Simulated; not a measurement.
# MnAu2 (I4/mmm): a series of runs

Runs on MnAu2. Level: PBEsol. Tasks: single point.

Everything below comes from runs of the program. Logs are shortened: lines on timing, memory, paths and dates and some standing lists are left out, and cuts for length are marked.

**1. The crystal as given**

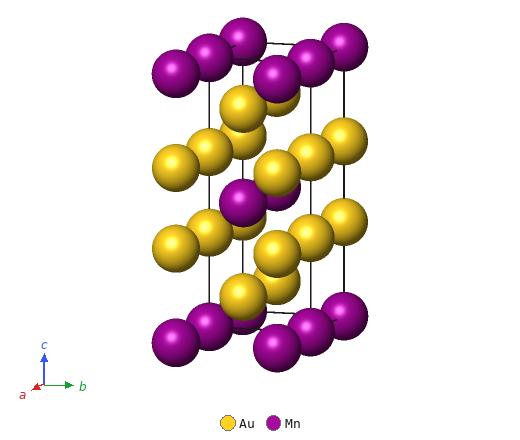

The structure, seen slightly off an axis (gold amber, manganese purple).

**2. Single point, PBEsol, collinear spin, ferromagnetic start**

The input, input.yaml:

```yaml
crystal:
  lattice:
    - [-1.6815, 1.6815, 4.296]
    - [1.6815, -1.6815, 4.296]
    - [1.6815, 1.6815, -4.296]
  atoms:
    - { symbol: Au, position: [0.65, 0.65, 0.0] }
    - { symbol: Au, position: [0.35, 0.35, 0.0] }
    - { symbol: Mn, position: [0.0, 0.0, 0.0], spin: 3.0 }
hamiltonian:
  xc: pbesol
  pseudopotentials: { kind: paw }
magnetization:
  spin_polarized: true
  initial_magnetization: 3.0
  spin_locking: { lock_magnetization: hard }
kpoints:
  mp_grid: { grid: [9, 9, 9] }
scf:
  occupations: { method: fermi_dirac, width: 0.05 }
  lower_state_search: "off"
output:
  forces: true
  stress: true
  eigenvalues: true
```

Potentials or basis: built-in PAW.

Started as:

```console
$ dft run input.yaml --threads 2 --pin off --max-ram 5632MiB --backend cpu --events-out ev --progress --plain --runs-dir out
```

Standard output:

```text
Warning: output.stress: scf.convergence.dr2_threshold = 1e-7 eV (the SCF's general default) is looser than the 3e-10 eV advised for a printed stress (1e-10 eV for each atom of the cell: 3). What an SCF threshold leaves in a stress goes as its square root, and in the free energy as the threshold itself, and one threshold admits the most on a small cell: of the crystals measured, under no hybrid functional and no lock of the moments, on runs that ended without the residual-converged pass, on stresses that held no estimate of that error, the worst erred by over 100 MPa in a component at 1e-7 eV an atom and by under 5 at 1e-10. Set scf.convergence.dr2_threshold to 3e-10 eV or tighter. The threshold is an SCF's pass mark: one that does not reach it within its budget of iterations ends unconverged, or closes short of it on a stop that the run arms, and scf.convergence.dr2_threshold's page says what that costs each kind of run
Warning: RAYON_NUM_THREADS=2 ignored (pool sized by the plan → 2); use --threads N
basis.fft_grid_basis auto: the FFT boxes are laid along the combinations [[1, 0, 1], [0, 1, 1], [0, 0, 1]] of the cell's own vectors, 3.363, 3.363 and 4.910 Å long. The dense box has 24×24×36 points. Along the cell's own vectors, as sized, it would have 36×36×36, 2.25 times as many. Of the 16 symmetry operations that the crystal satisfies within crystal.symmetry.tolerance (time reversal apart; of a slab, those that keep its plane) the dense box along the cell's own vectors carries 16, and the one as laid loses 12 of those. basis.fft_grid_basis: typed keeps the cell's own vectors: state it where this run's energies or levels are differenced outside the engine with another run's, or held beside a run that keeps those vectors.
Engine: dft, aarch64-unknown-linux-gnu
Pseudopotentials: kind: paw
Pseudopotential: Au, paw, valence charge 19, recommended cutoff 420 eV (normal), Au.paw
Pseudopotential: Mn, paw, valence charge 15, recommended cutoff 420 eV (normal), Mn.paw
Functional definition: PBEsol
  exchange = pbesol_x
  correlation = pbesol_c
Crystal: 3 atoms, lattice volume = 48.587 Å³
Basis set: ecut = 420 eV, 963 PW (Γ), FFT grids on a1+a3, a2+a3, a3, exchange–correlation on 48×48×72 points (8 copies of the dense FFT grid, shifted against one another)
Bands: 34, of which v1, the nominal top of the filled ones, is band 27 counted from 1 (26 counted from 0)
Symmetry: 16 space group operations
Space group: I4/mmm (ITA 139), of the structure as read, at distance tolerance 3.6e-5 Å
Magnetic group: BNS 139.531 (UNI 1191), of the structure as read, at distance tolerance 3.6e-5 Å
k-points: 75 of 729
Non-local potential: Au, projectors of the file, l = 0: 3, l = 1: 2, l = 2: 2, l = 3: 1
Non-local potential: Mn, projectors of the file, l = 0: 3, l = 1: 2, l = 2: 3, l = 3: 1
PAW form: soft (Blöchl's): semilocal exchange-correlation on the pseudo side does not see the compensation charge
PAW frozen core: Au, regenerated for the run's functional, and the local potential with it (the file was generated under x = pbe(κ = 0.804, μ = 0.2195149727645171), c = pbe(β = 0.06672455060314922))
PAW frozen core: Mn, regenerated for the run's functional, and the local potential with it (the file was generated under x = pbe(κ = 0.804, μ = 0.2195149727645171), c = pbe(β = 0.06672455060314922))
PAW one-centre angular grid: Au, 590 points (default); XC on 64 Gauss nodes
PAW one-centre angular grid: Mn, 590 points (default); XC on 64 Gauss nodes
Initial density: superposition of atomic densities (chi_scale 0.1, normalization cell, long waves kept (reshape's long-wave potential 0.00 eV rms))
Starting moments: Σ|m| = 3 μB on 1 of 3 sites
Initial wavefunctions: pseudopotential atomic-orbital guess
Functional: x = pbesol(κ = 0.804, μ = 0.12345679012345678), c = pbesol(β = 0.046)
SCF iter   1: F=—  HF=-29898.928984 eV  |F-HF|=—  |Δ(HF+E_count)|=         —  Δρ=4.06e-1 (↑1.53e-1 ↓4.06e-1)  dr2=2.20e2  dr2_m=7.33e0  M=3.000 μB ∫|m|=3.003 μB  β_m=0.30  ethr=3.10e-3  ⟨swp⟩=5.2  Hψ=17506  notcnv=0  defer=9
preconditioner: auto → Kerker (q_TF=auto, 2.768 Å⁻¹)  [metal: Δε(μ)=0.012 eV  Ē_g=7.740 eV  σ=0.050 eV  W_gap=0.06  n_scr=14 (ndim 8)  ℏωp=28.7 eV  f_vac=0.000  D(μ)=3.93/eV (n_scr^D=36)]
spin=Collinear: Kerker preconditioning applied to the charge; magnetization (m = ρ↑ − ρ↓) channel mixes plain (no charge-response kernel on spin).
SCF iter   2: F=—  HF=-29886.544911 eV  |F-HF|=—  |Δ(HF+E_count)|=    1.24e1  Δρ=1.38e-1 (↑1.38e-1 ↓1.35e-1)  dr2=2.59e1  dr2_m=1.35e-1  M=3.000 μB ∫|m|=3.012 μB  β_m=0.26  ethr=3.10e-3  ⟨swp⟩=4.0  Hψ=13260  notcnv=0  defer=190
SCF iter   3: F=—  HF=-29882.986520 eV  |F-HF|=—  |Δ(HF+E_count)|=    3.56e0  Δρ=6.73e-2 (↑3.86e-2 ↓6.73e-2)  dr2=2.95e0  dr2_m=3.59e-1  M=3.000 μB ∫|m|=3.138 μB  β_m=0.41  ethr=3.10e-3  ⟨swp⟩=3.6  Hψ=11727  notcnv=0  defer=167
SCF iter   4: F=—  HF=-29882.532926 eV  |F-HF|=—  |Δ(HF+E_count)|=   4.54e-1  Δρ=3.27e-2 (↑3.27e-2 ↓1.96e-2)  dr2=9.98e-1  dr2_m=2.32e-1  M=3.000 μB ∫|m|=3.329 μB  β_m=0.58  ethr=3.10e-3  ⟨swp⟩=2.5  Hψ=9896  notcnv=0  defer=178
SCF iter   5: F=—  HF=-29882.543281 eV  |F-HF|=—  |Δ(HF+E_count)|=   1.04e-2  Δρ=2.60e-2 (↑7.93e-3 ↓2.60e-2)  dr2=3.39e-1  dr2_m=5.87e-2  M=3.000 μB ∫|m|=3.429 μB  β_m=0.68  ethr=1.88e-3  ⟨swp⟩=2.4  Hψ=6644  notcnv=0  defer=178
SCF iter   6: F=—  HF=-29882.524310 eV  |F-HF|=—  |Δ(HF+E_count)|=   1.90e-2  Δρ=1.21e-2 (↑3.97e-3 ↓1.21e-2)  dr2=3.84e-2  dr2_m=2.66e-2  M=3.000 μB ∫|m|=3.520 μB  β_m=0.73  ethr=6.39e-4  ⟨swp⟩=2.1  Hψ=7008  notcnv=0  defer=178
SCF iter   7: F=—  HF=-29882.526567 eV  |F-HF|=—  |Δ(HF+E_count)|=   2.26e-3  Δρ=7.50e-3 (↑2.90e-3 ↓7.50e-3)  dr2=1.39e-2  dr2_m=1.16e-2  M=3.000 μB ∫|m|=3.554 μB  β_m=0.86  ethr=7.25e-5  ⟨swp⟩=2.0  Hψ=5897  notcnv=0  defer=176
SCF iter   8: F=—  HF=-29882.528324 eV  |F-HF|=—  |Δ(HF+E_count)|=   1.76e-3  Δρ=5.12e-3 (↑1.06e-3 ↓5.12e-3)  dr2=1.01e-2  dr2_m=4.01e-3  M=3.000 μB ∫|m|=3.572 μB  β_m=0.93  ethr=2.62e-5  ⟨swp⟩=1.5  Hψ=5133  notcnv=0  defer=176
SCF iter   9: F=—  HF=-29882.528557 eV  |F-HF|=—  |Δ(HF+E_count)|=   2.33e-4  Δρ=2.96e-3 (↑5.18e-4 ↓2.96e-3)  dr2=3.90e-3  dr2_m=1.27e-3  M=3.000 μB ∫|m|=3.585 μB  β_m=0.97  ethr=1.90e-5  ⟨swp⟩=1.2  Hψ=4967  notcnv=0  defer=176
SCF iter  10: F=—  HF=-29882.528571 eV  |F-HF|=—  |Δ(HF+E_count)|=   1.36e-5  Δρ=2.61e-4 (↑1.63e-4 ↓2.61e-4)  dr2=5.26e-5  dr2_m=3.30e-6  M=3.000 μB ∫|m|=3.604 μB  β_m=0.98  ethr=7.35e-6  ⟨swp⟩=1.5  Hψ=5411  notcnv=0  defer=176
SCF iter  11: F=—  HF=-29882.528571 eV  |F-HF|=—  |Δ(HF+E_count)|=   7.58e-7  Δρ=2.33e-5 (↑2.33e-5 ↓2.03e-5)  dr2=1.07e-6  dr2_m=4.07e-8  M=3.000 μB ∫|m|=3.602 μB  β_m=0.99  ethr=9.93e-8  ⟨swp⟩=2.2  Hψ=7693  notcnv=0  defer=176
SCF iter  12: F=-29882.528571 eV  HF=-29882.528571 eV  |F-HF|=1.52e-8  |Δ(HF+E_count)|=   1.68e-7  Δρ=6.61e-6 (↑6.09e-6 ↓6.61e-6)  dr2=4.94e-8  dr2_m=2.10e-9  M=3.000 μB ∫|m|=3.602 μB  ethr=1.89e-10  ⟨swp⟩=8.1  Hψ=23848  notcnv=0
SCF 1 converged in 12 iterations: F = -29882.528571 eV  dr2 = 4.94e-8
SCF converged after 12 iterations
Stability checked in part: among states of this total moment the steps that led to this state did not find it unstable. No probe was made; neither looks for a lower state of another moment (fixed_total_moment; see scf.lower_state_search)
Magnetization: 3.0000 μB (28.0000 up, 25.0000 down)
Absolute magnetization: 3.6141 μB (∫|ρ↑−ρ↓|, with the PAW one-centre terms)
Spin contamination: 0.2864 ħ² per cell (⟨S²⟩ above its minimum at these occupations)
Per-site moments (μB) at R_I (Å): [(-0.010008846946453246, 1.06326), (-0.010008846946453827, 1.06326), (3.1733082147235634, 1.115725950940967)]
Free energy (F): -29882.528571 eV
Harris-Foulkes:  -29882.528571 eV  (|F-HF|=1.52e-8)
Internal energy: -29882.509722 eV  (E = F + TS)
E sigma→0 (E₀):  -29882.519147 eV
Entropy (-TS):   -0.018849 eV (-6.283 meV/atom)
Fermi energy:    18.938209 (↑ 18.217403, ↓ 19.659015) eV
--- Per-component energies (eV) ---
  E_band       = -671.357535
  E_kinetic    = 1511.767436
  E_local      = -5363.437694  (includes V_loc(G=0)·N_el)
  E_nonlocal   = 400.407731
  E_hartree    = 2251.019919
  E_xc         = -565.686141
  E_vxc        = -693.835072  (∫ρ·V_xc dr)
  E_paw        = -20403.652254  (= ΣΔE_a)
  E_vpaw       = -1028.297435  (= ΣTr[D̂ρ^β])
  E_aug_tail   = 0.002697  (compensation charges beyond the density's cutoff)
  E_ewald      = -7713.720024
  E_core_change = 0.788608  (= ΣΔE_core)
  E_smearing   = -0.018849  (= −TS)
  E_closure    = 0.000000  (closes the sum)
  Σ components = -29882.528571   (vs F -29882.528571, Δ=0.00e0)
--- Forces (eV/Å), atoms counted from 1 ---
  atom   1  Au     0.00000000    -0.00000000     2.07782420
  atom   2  Au     0.00000000    -0.00000000    -2.07782420
  atom   3  Mn    -0.00000000     0.00000000     0.00000000
  max |Σ_I F_I| component: 1.21e-17 eV/Å
--- Stress (GPa, compression-positive) ---
       -5.515357       0.000000       0.000000
        0.000000      -5.515357       0.000000
        0.000000       0.000000       2.186377
  P = ⅓ Tr σ = -2.9481 GPa (-29.481 kbar)
--- Band table (eV; the first three rows and the last of 150) ---
  k-point 0 ↑: bands = ["-87.0498", "-87.0329", "-61.5503", "-38.6214", "-38.4005", "-38.4005", "-38.3701", "-38.3701", "-38.3635", "-30.4587", "-30.4587", "-30.3468", "9.3374", "13.2134", "13.2256", "13.5024", "13.5045", "13.8785", "14.3953", "14.3953", "14.7007", "14.7007", "15.7504", "16.0920", "16.9545", "16.9545", "17.3076", "17.8082", "21.2579", "22.1780", "28.1791", "28.1791", "28.6520", "28.6520"]
  k-point 1 ↑: bands = ["-87.0494", "-87.0332", "-61.5501", "-38.6191", "-38.4031", "-38.4023", "-38.3774", "-38.3711", "-38.3595", "-30.4607", "-30.4602", "-30.3463", "9.7192", "13.3189", "13.3825", "13.4182", "13.4328", "13.8303", "14.0163", "14.5575", "14.6268", "14.6813", "15.5003", "16.2815", "16.9748", "17.2719", "17.4032", "17.9108", "21.6631", "22.5326", "25.9423", "26.3606", "27.0261", "27.6402"]
  k-point 2 ↑: bands = ["-87.0483", "-87.0339", "-61.5497", "-38.6123", "-38.4099", "-38.4024", "-38.3974", "-38.3735", "-38.3539", "-30.4650", "-30.4639", "-30.3455", "10.6978", "12.8920", "13.3438", "13.5645", "13.7480", "13.7749", "14.0453", "14.0612", "14.6771", "15.0697", "15.8049", "16.3623", "16.9845", "17.2205", "17.7754", "17.7836", "22.7851", "23.1978", "23.9769", "24.7399", "25.2198", "25.8054"]
  k-point 74 ↓: bands = ["-87.0235", "-87.0183", "-58.1030", "-38.5455", "-38.3966", "-38.3953", "-38.3904", "-38.3274", "-38.3272", "-27.0423", "-27.0402", "-27.0375", "11.5978", "11.9906", "12.2039", "12.6208", "13.4222", "13.6628", "14.3867", "14.7382", "15.1546", "15.9326", "16.0037", "16.6061", "19.7398", "20.0931", "20.1594", "20.3826", "20.4026", "22.9469", "24.6096", "29.9345", "30.4034", "32.4856"]
```

Run time: 9.7 s. Hardware: 2 threads of Arm Neoverse V1, shared host; peak memory 0.45 GiB.

Results:

- Free energy: -29882.5286 eV
- Pressure: -2.9 GPa
- Largest force: 2.078 eV/Å
- Net moment: 3.00 μB per cell
- Absolute moment: 3.61 μB per cell
- Site moments: Au -0.01; Mn +3.17 μB

Forces on the atoms (eV/Å):
```
Au   0.000  0.000  2.078
Au   0.000  0.000 -2.078
Mn   0.000  0.000  0.000
```

Caveat: the total moment is fixed, so each spin has its own Fermi level; the thresholds are loose for stress.

(Part 1 of 2 ends here.)
